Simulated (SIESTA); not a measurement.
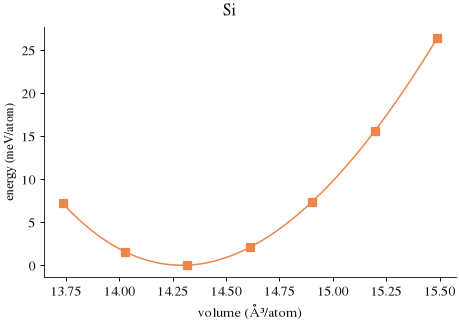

The figure shows the energy against volume for Si, space group Cmce (No. 64).

Cell as given: a = 5.078 Å, b = 5.078 Å, c = 5.183 Å, α = 90.00°, β = 90.00°, γ = 61.00°; 8 atoms.

How it was computed, with SIESTA 5.4.2: DFT in numerical atomic orbitals with pseudopotentials, no spin polarisation; energies at scaled volumes of the given cell, shape and fractions fixed, counted from the fit's minimum, third-order Birch-Murnaghan fit. Level: LDA.

- k mesh: 4×4×4
- occupations: Fermi–Dirac
- smearing width: 0.05 eV
- potentials: PseudoDojo 0.4 standard, converted to PSML, two zetas on semicore shells
- program settings: basis DZP, mesh cutoff 500 Ry

Tabulate the plotted points.

```csv
volume (Å³/atom),energy (meV/atom)
13.73,7.18
14.03,1.58
14.32,0.01
14.61,2.08
14.90,7.39
15.20,15.60
15.49,26.35
```

Limits of the calculation: mulliken charges mean little with such far-reaching orbitals; the atomic fractions, and in a volume scan the shape, are frozen while scaling, which makes layered, chain and framework solids too stiff.

Cost: the LDA equation of state behind this (8 atoms in its input) took 17 min of wall time on one thread of Arm Neoverse V1. The host was shared with other jobs, which can slow a run.
